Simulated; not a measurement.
# Single-point calculation of EuZr₅Si₆O₂₄ (charge −2) (part 1 of 3)

System: EuZr₅Si₆O₂₄ (defect cell, 36 atoms in the cell, total charge −2).
Method: DFT PBE+U, scalar-relativistic, plane waves, PAW, Ueff = 6 eV on Eu f, spin-polarised.

The structure derives from a Materials Project entry. It belongs to a series of runs on one base structure; here: search for the state of the open shells. Figures and captions count atoms from 1; the log counts them from 0 in places.

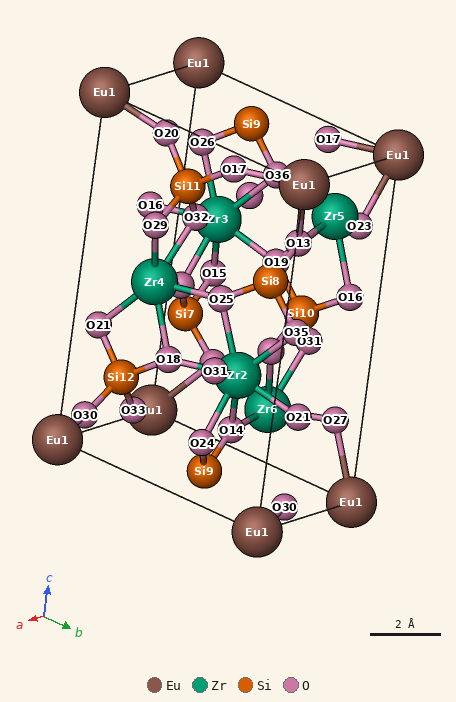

The structure as given in the input (ball-and-stick view of the cell of the calculation, seen slightly off an axis; atoms are numbered from 1 in the order of the input). An atom can appear more than once, as a periodic image.

**The input**
```yaml
crystal:
  lattice:
    - [0.0, 6.6775195634, 0.0]
    - [6.6775195634, 0.0, 0.0]
    - [-3.3387597817, -3.3387597817, -9.0352120658]
  atoms:
    - { symbol: Eu, position: [-7.1944e-06, 1.82152e-05, 1.2344e-06], spin: 6.0 }
    - { symbol: Zr, position: [0.6670441793, 0.6670281299, 0.3340898987] }
    - { symbol: Zr, position: [0.3329808924, 0.3329848758, 0.6659006085] }
    - { symbol: Zr, position: [0.7500101067, 0.2499991866, 0.5000068761] }
    - { symbol: Zr, position: [0.4184559523, 0.9184761262, 0.8369223061] }
    - { symbol: Zr, position: [0.0815432201, 0.5815425095, 0.163064066] }
    - { symbol: Si, position: [0.1684717092, 0.1684590342, 0.3369309343] }
    - { symbol: Si, position: [0.8315197064, 0.8315505904, 0.6630783359] }
    - { symbol: Si, position: [0.5000072997, 0.4999854994, 1.0000029775] }
    - { symbol: Si, position: [0.2499979574, 0.7500302044, 0.4999952751] }
    - { symbol: Si, position: [0.9167035212, 0.4166991299, 0.8333754414] }
    - { symbol: Si, position: [0.5833005711, 0.083266821, 0.1666269645] }
    - { symbol: O, position: [0.6961879712, 0.8802596401, 0.7739134741] }
    - { symbol: O, position: [0.3801841605, 0.548994245, 0.1218694969] }
    - { symbol: O, position: [0.0438397296, 0.2228395743, 0.4573584571] }
    - { symbol: O, position: [0.3139932592, 0.996090606, 0.6159710622] }
    - { symbol: O, position: [1.0121794646, 0.6633002462, 0.9565102205] }
    - { symbol: O, position: [0.6591537673, 0.3265492209, 0.2887708464] }
    - { symbol: O, position: [0.3020402343, 0.619950878, 0.615977859] }
    - { symbol: O, position: [0.9443906871, 0.2932318286, 0.9565098445] }
    - { symbol: O, position: [0.6295197189, 0.9621641547, 0.2887859405] }
    - { symbol: O, position: [0.4135302016, 0.234523134, 0.4573630638] }
    - { symbol: O, position: [0.0776973044, 0.8937181576, 0.7738969915] }
    - { symbol: O, position: [0.741690365, 0.5727631077, 0.1218856951] }
    - { symbol: O, position: [0.7771404765, 0.5864871848, 0.5426577091] }
    - { symbol: O, position: [0.4508826064, 0.2582990758, 0.8781189911] }
    - { symbol: O, position: [0.1197469374, 0.9222830651, 0.2261050727] }
    - { symbol: O, position: [0.3800550291, 0.686093266, 0.3840027052] }
    - { symbol: O, position: [0.0378080897, 0.3407316981, 0.7112090237] }
    - { symbol: O, position: [0.7068042394, -0.0119672678, 0.0434886484] }
    - { symbol: O, position: [0.0039231784, 0.6980254446, 0.3840350845] }
    - { symbol: O, position: [0.6734295803, 0.3704913987, 0.71120897] }
    - { symbol: O, position: [0.3366821958, 0.0553024082, 0.0434553043] }
    - { symbol: O, position: [0.1063426208, 0.3038272078, 0.2261165039] }
    - { symbol: O, position: [0.765458735, 0.9561893484, 0.5426554094] }
    - { symbol: O, position: [0.4272882646, 0.6198201692, 0.8781399327] }
  host:
    lattice:
      - [-3.3387597817, 3.3387597817, 3.0117373553]
      - [3.3387597817, -3.3387597817, 3.0117373553]
      - [3.3387597817, 3.3387597817, -3.0117373553]
    atoms:
      - { symbol: Zr, position: [0.0, 0.0, 0.0] }
      - { symbol: Zr, position: [0.75, 0.25, 0.5] }
      - { symbol: Si, position: [0.5, 0.5, 0.0] }
      - { symbol: Si, position: [0.25, 0.75, 0.5] }
      - { symbol: O, position: [0.1359051565, 0.3196650529, 0.8162401035] }
      - { symbol: O, position: [0.0696650529, 0.7534249494, 0.6837598965] }
      - { symbol: O, position: [0.0696650529, 0.3859051565, 0.3162401035] }
      - { symbol: O, position: [0.5034249494, 0.3196650529, 0.1837598965] }
      - { symbol: O, position: [0.6803349471, 0.4965750506, 0.8162401035] }
      - { symbol: O, position: [0.6140948435, 0.9303349471, 0.6837598965] }
      - { symbol: O, position: [0.2465750506, 0.9303349471, 0.3162401035] }
      - { symbol: O, position: [0.6803349471, 0.8640948435, 0.1837598965] }
total_charge: -2
basis:
  ecutwfc: 420
  xc_grid: 2
kpoints:
  mp_grid: { grid: [1, 1, 1], shift: [0.0, 0.0, 0.0] }
hamiltonian:
  xc: pbe
  hubbard: { sites: [{ species: Eu, l: f, u_eff: 6.0 }] }
scf:
  occupations: { method: gaussian, width: 0.02 }
output:
  forces: true
  stress: false
  eigenvalues: true
  populations: true
  hubbard: { sites: [{ species: Eu, l: f }] }
magnetization:
  spin_polarized: true
```

Machine: 8 threads of Arm Neoverse V1, 24 GiB of memory available, shared host.

Command:
```bash
dft run input.yaml --threads 8 --pin off --max-ram 16384MiB --backend cpu --events-out ev --progress --plain --runs-dir out
```

**The program's output**
```
Warning: where an SCF of this run starts from atoms to list the orders of its open shells, Eu (site 0, from 0) starts with 6.32 μB on its 4f shell, in the place of the 6.00 μB that the deck gives it: an open f shell starts with all that it can hold by Hund's first rule. To start from spheres of the given moment, type scf.initial_density.shell_occupations: []
Eu: projections on atomic orbitals take those of the free atom [Kr 4d10] 4f7 5s2 5p6 5d0 6s2, of charge +0.00 (hamiltonian.pseudopotentials.projection_atoms); the dataset's partial waves leave at most 1.0e-3 of an orbital's norm unspanned inside its sphere
Zr: projections on atomic orbitals take those of the free atom [Ar 3d10] 4s2 4p6 4d2 5s2, of charge +0.00 (hamiltonian.pseudopotentials.projection_atoms); the dataset's partial waves leave at most 4.4e-6 of an orbital's norm unspanned inside its sphere
Si: projections on atomic orbitals take those of the free atom [Ne] 3s2 3p2, of charge +0.00 (hamiltonian.pseudopotentials.projection_atoms); the dataset's partial waves leave at most 6.1e-8 of an orbital's norm unspanned inside its sphere
O: projections on atomic orbitals take those of the free atom [He] 2s2 2p4, of charge +0.00 (hamiltonian.pseudopotentials.projection_atoms); the dataset's partial waves leave at most 1.9e-8 of an orbital's norm unspanned inside its sphere
Engine: dft, aarch64-unknown-linux-gnu
Pseudopotentials: kind: paw
Pseudopotential: Eu, paw, valence charge 17, recommended cutoff 420 eV (normal), Eu.paw
Pseudopotential: Zr, paw, valence charge 12, recommended cutoff 420 eV (normal), Zr.paw
Pseudopotential: Si, paw, valence charge 4, recommended cutoff 420 eV (normal), Si.paw
Pseudopotential: O, paw, valence charge 6, recommended cutoff 420 eV (normal), O.paw
Functional definition: PBE
  parameter kappa = 0.804
  parameter beta = 0.06672455060314922
  exchange = pbe_x(kappa = kappa, mu = beta*pi^2/3)
  correlation = pbe_c(beta = beta)
Crystal: 36 atoms, lattice volume = 402.873 Å³
Basis set: ecut = 420 eV, 7831 PW (Γ), exchange–correlation on 90×90×144 points (8 copies of the dense FFT grid, shifted against one another)
Bands: 163, of which v1, the nominal top of the filled ones, is band 124 counted from 1 (123 counted from 0)
Symmetry: 1 space group operations
Space group: P1 (ITA 1), of the structure as read, at distance tolerance 7.4e-5 Å
Magnetic group: BNS 1.1 (UNI 1), of the structure as read, at distance tolerance 7.4e-5 Å
k-points: 1
Non-local potential: Eu, projectors of the file, l = 0: 3, l = 1: 2, l = 2: 2, l = 3: 3
Non-local potential: Zr, projectors of the file, l = 0: 3, l = 1: 2, l = 2: 2, l = 3: 2
Non-local potential: Si, projectors of the file, l = 0: 2, l = 1: 2, l = 2: 2
Non-local potential: O, projectors of the file, l = 0: 2, l = 1: 2, l = 2: 1
PAW form: soft (Blöchl's): semilocal exchange-correlation on the pseudo side does not see the compensation charge
PAW one-centre angular grid: Eu, 590 points (default); XC on 64 Gauss nodes
PAW one-centre angular grid: Zr, 590 points (default); XC on 64 Gauss nodes
PAW one-centre angular grid: Si, 110 points (default); XC on 64 Gauss nodes
PAW one-centre angular grid: O, 110 points (default); XC on 64 Gauss nodes
Initial density: superposition of atomic densities (chi_scale 0.1, normalization cell, long waves kept (reshape's long-wave potential 0.51 eV rms))
Starting moments: Σ|m| = 6 μB on 1 of 36 sites
Initial wavefunctions: pseudopotential atomic-orbital guess
Functional: x = pbe(κ = 0.804, μ = 0.2195149727645171), c = pbe(β = 0.06672455060314922)
SCF iter   1: F=—  HF=-47150.481049 eV  |F-HF|=—  |Δ(HF+E_count)|=         —  Δρ=4.30e-2 (↑4.30e-2 ↓4.25e-2)  dr2=3.95e1  dr2_m=1.01e-1  M=6.142 μB ∫|m|=6.305 μB  β_m=0.30  ethr=3.10e-3  ⟨swp⟩=6.0  Hψ=1330  notcnv=0  defer=20
Mixer restart at iter 1: flushing history
preconditioner: auto → Kerker (q_TF=auto, 2.515 Å⁻¹)  [metal: Δε(μ)=0.005 eV  Ē_g=13.399 eV  σ=0.020 eV  W_gap=0.13  n_scr=110 (ndim 8)  ℏωp=26.5 eV  f_vac=0.000  D(μ)=110.73/eV (n_scr^D=2420)]
spin=Collinear: Kerker preconditioning applied to the charge; magnetization (m = ρ↑ − ρ↓) channel mixes plain (no charge-response kernel on spin).
SCF iter   2: F=—  HF=-47145.837670 eV  |F-HF|=—  |Δ(HF+E_count)|=    4.64e0  Δρ=2.87e-2 (↑2.87e-2 ↓2.82e-2)  dr2=2.10e1  dr2_m=8.61e-2  M=6.153 μB ∫|m|=6.357 μB  β_m=0.54  ethr=3.10e-3  ⟨swp⟩=2.0  Hψ=533  notcnv=0  defer=62
preconditioner: auto → Resta (q_TF=auto, 2.515 Å⁻¹)  ε∞=5.0  [insulator: Δε(μ)=0.031 eV  Ē_g=13.263 eV  σ=0.020 eV  W_gap=0.55  n_scr=110 (ndim 8)  ℏωp=26.5 eV  f_vac=0.000  D(μ)=78.71/eV (n_scr^D=1412)  ε∞_Penn≈5.0]
spin=Collinear: Resta preconditioning applied to the charge; magnetization (m = ρ↑ − ρ↓) channel mixes plain (no charge-response kernel on spin).
SCF iter   3: F=—  HF=-47142.387241 eV  |F-HF|=—  |Δ(HF+E_count)|=    3.45e0  Δρ=1.06e-2 (↑1.06e-2 ↓1.05e-2)  dr2=2.84e0  dr2_m=2.20e-2  M=5.744 μB ∫|m|=6.702 μB  β_m=0.58  ethr=3.10e-3  ⟨swp⟩=3.0  Hψ=544  notcnv=0  defer=56
SCF iter   4: F=—  HF=-47141.966786 eV  |F-HF|=—  |Δ(HF+E_count)|=   4.20e-1  Δρ=6.47e-3 (↑6.09e-3 ↓6.47e-3)  dr2=5.63e-1  dr2_m=4.26e-2  M=5.447 μB ∫|m|=7.112 μB  β_m=0.76  ethr=1.15e-3  ⟨swp⟩=2.5  Hψ=502  notcnv=0  defer=62
SCF iter   5: F=—  HF=-47142.184393 eV  |F-HF|=—  |Δ(HF+E_count)|=   2.18e-1  Δρ=6.39e-3 (↑2.75e-3 ↓6.39e-3)  dr2=6.03e-1  dr2_m=3.92e-2  M=5.513 μB ∫|m|=7.171 μB  β_m=0.71  ethr=2.28e-4  ⟨swp⟩=2.5  Hψ=607  notcnv=0  defer=62
SCF iter   6: F=—  HF=-47142.192308 eV  |F-HF|=—  |Δ(HF+E_count)|=   7.91e-3  Δρ=2.92e-3 (↑2.67e-3 ↓2.92e-3)  dr2=1.31e-1  dr2_m=1.32e-2  M=5.643 μB ∫|m|=7.186 μB  β_m=0.86  ethr=2.28e-4  ⟨swp⟩=2.0  Hψ=367  notcnv=0  defer=62
SCF iter   7: F=—  HF=-47144.424897 eV  |F-HF|=—  |Δ(HF+E_count)|=         —  Δρ=1.02e-2 (↑1.02e-2 ↓4.23e-3)  dr2=5.06e-1  dr2_m=1.13e-1  M=5.953 μB ∫|m|=7.179 μB  β_m=1.00  ethr=5.31e-5  ⟨swp⟩=3.0  Hψ=584  notcnv=0  defer=62
Mixer restart at iter 7: flushing history
SCF iter   8: F=—  HF=-47142.446173 eV  |F-HF|=—  |Δ(HF+E_count)|=    1.98e0  Δρ=6.35e-3 (↑2.08e-3 ↓6.35e-3)  dr2=5.99e-1  dr2_m=3.36e-2  M=5.989 μB ∫|m|=7.179 μB  β_m=0.86  ethr=2.02e-5  ⟨swp⟩=5.0  Hψ=884  notcnv=0  defer=62
SCF iter   9: F=—  HF=-47142.440094 eV  |F-HF|=—  |Δ(HF+E_count)|=   6.08e-3  Δρ=6.01e-3 (↑4.64e-3 ↓6.01e-3)  dr2=6.50e-1  dr2_m=4.28e-2  M=6.131 μB ∫|m|=7.158 μB  β_m=0.62  ethr=2.02e-5  ⟨swp⟩=3.0  Hψ=661  notcnv=0  defer=63
SCF iter  10: F=—  HF=-47142.371985 eV  |F-HF|=—  |Δ(HF+E_count)|=   6.81e-2  Δρ=1.66e-3 (↑1.66e-3 ↓1.51e-3)  dr2=4.48e-2  dr2_m=4.17e-3  M=6.124 μB ∫|m|=7.144 μB  β_m=0.82  ethr=2.02e-5  ⟨swp⟩=3.0  Hψ=601  notcnv=0  defer=63
SCF iter  11: F=—  HF=-47142.393902 eV  |F-HF|=—  |Δ(HF+E_count)|=   2.19e-2  Δρ=1.55e-3 (↑1.55e-3 ↓1.03e-3)  dr2=3.33e-2  dr2_m=2.73e-3  M=6.204 μB ∫|m|=7.138 μB  β_m=0.36  ethr=1.82e-5  ⟨swp⟩=2.0  Hψ=605  notcnv=0  defer=63
SCF iter  12: F=—  HF=-47142.417633 eV  |F-HF|=—  |Δ(HF+E_count)|=   2.37e-2  Δρ=1.20e-3 (↑1.10e-3 ↓1.20e-3)  dr2=2.85e-2  dr2_m=2.23e-3  M=6.286 μB ∫|m|=7.135 μB  β_m=0.61  ethr=1.35e-5  ⟨swp⟩=2.5  Hψ=580  notcnv=0  defer=63
SCF iter  13: F=—  HF=-47142.446888 eV  |F-HF|=—  |Δ(HF+E_count)|=   2.93e-2  Δρ=9.89e-4 (↑9.89e-4 ↓5.55e-4)  dr2=9.11e-3  dr2_m=7.47e-4  M=6.443 μB ∫|m|=7.129 μB  β_m=0.53  ethr=1.15e-5  ⟨swp⟩=3.0  Hψ=687  notcnv=0  defer=59
SCF iter  14: F=—  HF=-47142.462835 eV  |F-HF|=—  |Δ(HF+E_count)|=   1.59e-2  Δρ=5.86e-4 (↑5.64e-4 ↓5.86e-4)  dr2=3.79e-3  dr2_m=5.94e-4  M=6.599 μB ∫|m|=7.123 μB  β_m=0.88  ethr=3.69e-6  ⟨swp⟩=3.0  Hψ=779  notcnv=0  defer=61
SCF iter  15: F=—  HF=-47142.466288 eV  |F-HF|=—  |Δ(HF+E_count)|=   3.45e-3  Δρ=3.39e-4 (↑3.39e-4 ↓2.62e-4)  dr2=1.09e-3  dr2_m=6.97e-5  M=6.619 μB ∫|m|=7.119 μB  β_m=0.93  ethr=1.53e-6  ⟨swp⟩=2.0  Hψ=608  notcnv=0  defer=61
SCF iter  16: F=—  HF=-47142.468104 eV  |F-HF|=—  |Δ(HF+E_count)|=   1.82e-3  Δρ=6.48e-4 (↑6.48e-4 ↓2.04e-4)  dr2=2.39e-3  dr2_m=3.60e-4  M=6.661 μB ∫|m|=7.116 μB  β_m=0.90  ethr=4.40e-7  ⟨swp⟩=3.0  Hψ=731  notcnv=0  defer=61
SCF iter  17: F=—  HF=-47142.468961 eV  |F-HF|=—  |Δ(HF+E_count)|=   8.57e-4  Δρ=1.39e-4 (↑1.39e-4 ↓9.40e-5)  dr2=1.86e-4  dr2_m=2.06e-5  M=6.640 μB ∫|m|=7.117 μB  β_m=0.95  ethr=4.40e-7  ⟨swp⟩=3.0  Hψ=605  notcnv=0  defer=61
SCF iter  18: F=—  HF=-47142.469865 eV  |F-HF|=—  |Δ(HF+E_count)|=   9.03e-4  Δρ=2.21e-4 (↑2.21e-4 ↓1.03e-4)  dr2=3.90e-4  dr2_m=4.95e-5  M=6.641 μB ∫|m|=7.118 μB  β_m=0.98  ethr=7.54e-8  ⟨swp⟩=2.5  Hψ=573  notcnv=0  defer=61
SCF iter  19: F=—  HF=-47142.470900 eV  |F-HF|=—  |Δ(HF+E_count)|=   1.04e-3  Δρ=2.29e-4 (↑2.29e-4 ↓1.14e-4)  dr2=3.31e-4  dr2_m=4.14e-5  M=6.626 μB ∫|m|=7.120 μB  β_m=0.99  ethr=7.54e-8  ⟨swp⟩=3.0  Hψ=622  notcnv=0  defer=61
SCF iter  20: F=—  HF=-47142.471418 eV  |F-HF|=—  |Δ(HF+E_count)|=   5.18e-4  Δρ=1.14e-4 (↑1.14e-4 ↓8.73e-5)  dr2=1.00e-4  dr2_m=5.92e-6  M=6.611 μB ∫|m|=7.121 μB  β_m=0.99  ethr=7.54e-8  ⟨swp⟩=3.0  Hψ=646  notcnv=0  defer=61
SCF iter  21: F=—  HF=-47142.471850 eV  |F-HF|=—  |Δ(HF+E_count)|=   4.32e-4  Δρ=8.08e-5 (↑8.08e-5 ↓6.49e-5)  dr2=7.53e-5  dr2_m=7.37e-6  M=6.600 μB ∫|m|=7.122 μB  β_m=0.69  ethr=4.05e-8  ⟨swp⟩=3.0  Hψ=601  notcnv=0  defer=61
SCF iter  22: F=—  HF=-47142.472076 eV  |F-HF|=—  |Δ(HF+E_count)|=   2.26e-4  Δρ=1.61e-4 (↑1.61e-4 ↓4.05e-5)  dr2=1.14e-4  dr2_m=2.47e-5  M=6.590 μB ∫|m|=7.123 μB  β_m=0.39  ethr=3.05e-8  ⟨swp⟩=3.0  Hψ=756  notcnv=0  defer=61
SCF iter  23: F=—  HF=-47142.472518 eV  |F-HF|=—  |Δ(HF+E_count)|=   4.42e-4  Δρ=7.44e-5 (↑7.44e-5 ↓3.94e-5)  dr2=2.79e-5  dr2_m=5.46e-6  M=6.586 μB ∫|m|=7.123 μB  β_m=0.89  ethr=3.05e-8  ⟨swp⟩=3.0  Hψ=569  notcnv=0  defer=61
SCF iter  24: F=—  HF=-47142.472784 eV  |F-HF|=—  |Δ(HF+E_count)|=   2.66e-4  Δρ=5.81e-5 (↑5.81e-5 ↓3.09e-5)  dr2=1.56e-5  dr2_m=3.06e-6  M=6.578 μB ∫|m|=7.124 μB  β_m=0.94  ethr=1.13e-8  ⟨swp⟩=3.0  Hψ=732  notcnv=0  defer=61
SCF iter  25: F=—  HF=-47142.472936 eV  |F-HF|=—  |Δ(HF+E_count)|=   1.52e-4  Δρ=4.49e-5 (↑4.49e-5 ↓1.98e-5)  dr2=6.79e-6  dr2_m=1.82e-6  M=6.574 μB ∫|m|=7.125 μB  β_m=0.36  ethr=6.30e-9  ⟨swp⟩=3.0  Hψ=753  notcnv=0  defer=61
SCF iter  26: F=—  HF=-47142.473060 eV  |F-HF|=—  |Δ(HF+E_count)|=   1.24e-4  Δρ=2.80e-5 (↑2.80e-5 ↓6.83e-6)  dr2=1.08e-6  dr2_m=8.56e-7  M=6.568 μB ∫|m|=7.125 μB  β_m=0.88  ethr=2.75e-9  ⟨swp⟩=3.5  Hψ=812  notcnv=0  defer=61
SCF iter  27: F=—  HF=-47142.473134 eV  |F-HF|=—  |Δ(HF+E_count)|=   7.42e-5  Δρ=3.92e-5 (↑3.92e-5 ↓1.00e-5)  dr2=5.03e-6  dr2_m=1.46e-6  M=6.558 μB ∫|m|=7.126 μB  β_m=0.72  ethr=4.38e-10  ⟨swp⟩=4.0  Hψ=1047  notcnv=0  defer=61
SCF iter  28: F=—  HF=-47142.472956 eV  |F-HF|=—  |Δ(HF+E_count)|=   1.78e-4  Δρ=1.43e-4 (↑1.43e-4 ↓3.46e-5)  dr2=1.01e-4  dr2_m=1.94e-5  M=6.571 μB ∫|m|=7.125 μB  β_m=0.62  ethr=4.38e-10  ⟨swp⟩=4.0  Hψ=959  notcnv=0  defer=61  recentre
SCF iter  29: F=—  HF=-47142.473153 eV  |F-HF|=—  |Δ(HF+E_count)|=   1.97e-4  Δρ=2.06e-5 (↑2.06e-5 ↓8.26e-6)  dr2=3.10e-6  dr2_m=4.19e-7  M=6.562 μB ∫|m|=7.126 μB  β_m=0.81  ethr=4.38e-10  ⟨swp⟩=4.0  Hψ=817  notcnv=0  defer=61
SCF iter  30: F=—  HF=-47142.473169 eV  |F-HF|=—  |Δ(HF+E_count)|=   1.61e-5  Δρ=2.67e-5 (↑2.67e-5 ↓1.23e-5)  dr2=5.54e-6  dr2_m=6.35e-7  M=6.562 μB ∫|m|=7.126 μB  β_m=0.88  ethr=4.38e-10  ⟨swp⟩=3.0  Hψ=729  notcnv=0  defer=61
SCF iter  31: F=—  HF=-47142.473189 eV  |F-HF|=—  |Δ(HF+E_count)|=   2.01e-5  Δρ=1.42e-5 (↑1.42e-5 ↓1.41e-5)  dr2=3.23e-6  dr2_m=9.81e-8  M=6.562 μB ∫|m|=7.126 μB  β_m=0.95  ethr=4.38e-10  ⟨swp⟩=3.5  Hψ=806  notcnv=0  defer=61
SCF iter  32: F=—  HF=-47142.473193 eV  |F-HF|=—  |Δ(HF+E_count)|=   3.98e-6  Δρ=1.35e-5 (↑1.35e-5 ↓1.01e-5)  dr2=1.70e-6  dr2_m=8.60e-8  M=6.565 μB ∫|m|=7.126 μB  β_m=0.98  ethr=4.38e-10  ⟨swp⟩=3.0  Hψ=717  notcnv=0  defer=61
SCF iter  33: F=—  HF=-47142.473192 eV  |F-HF|=—  |Δ(HF+E_count)|=   6.97e-7  Δρ=1.80e-5 (↑1.80e-5 ↓7.58e-6)  dr2=1.95e-6  dr2_m=2.79e-7  M=6.568 μB ∫|m|=7.126 μB  β_m=0.94  ethr=4.38e-10  ⟨swp⟩=3.0  Hψ=811  notcnv=0  defer=61
SCF iter  34: F=—  HF=-47142.473196 eV  |F-HF|=—  |Δ(HF+E_count)|=   3.10e-6  Δρ=4.42e-6 (↑4.42e-6 ↓3.45e-6)  dr2=1.93e-7  dr2_m=1.41e-8  M=6.567 μB ∫|m|=7.126 μB  β_m=0.86  ethr=4.38e-10  ⟨swp⟩=3.0  Hψ=611  notcnv=0  defer=61
SCF iter  35: F=—  HF=-47142.473196 eV  |F-HF|=—  |Δ(HF+E_count)|=   8.28e-8  Δρ=2.22e-6 (↑2.22e-6 ↓1.90e-6)  dr2=4.66e-8  dr2_m=2.86e-9  M=6.568 μB ∫|m|=7.126 μB  ethr=4.05e-11  ⟨swp⟩=14.5  Hψ=2338  notcnv=0
Mixer restart at iter 35: flushing history
iteration 35: the SCF's residuals had fallen too slowly under its mixing. It goes on by minimising its free energy, and can end on another state than longer mixing would; under `scf.algorithm: density_mixing` no SCF does so, but by `scf.convergence.dm_fallback`
SCF iter  36: F=—  HF=-47142.473196 eV  |F-HF|=—  |Δ(HF+E_count)|=   1.49e-7  Δρ=2.37e-6 (↑2.37e-6 ↓1.50e-6)  dr2=5.09e-8  dr2_m=3.00e-9  M=6.568 μB ∫|m|=7.126 μB  ethr=1.89e-11  ⟨swp⟩=2.5  Hψ=1645  notcnv=0
SCF iter  37: F=-47142.473196 eV  HF=-47142.473196 eV  |F-HF|=3.71e-10  |Δ(HF+E_count)|=   9.09e-9  Δρ=8.55e-7 (↑8.55e-7 ↓4.85e-7)  dr2=2.86e-9  dr2_m=1.01e-9  M=6.568 μB ∫|m|=7.126 μB  ethr=1.89e-11  ⟨swp⟩=3.0  Hψ=1078  notcnv=0
SCF iter  38: F=-47142.473196 eV  HF=-47142.473196 eV  |F-HF|=3.71e-10  |Δ(HF+E_count)|=    0.00e0  Δρ=8.54e-7 (↑8.54e-7 ↓4.86e-7)  dr2=2.86e-9  dr2_m=1.01e-9  M=6.568 μB ∫|m|=7.126 μB  ethr=1.16e-12  ⟨swp⟩=1.5  Hψ=1211  notcnv=0
SCF 1 converged in 38 iterations: F = -47142.473196 eV  dr2 = 2.86e-9
```
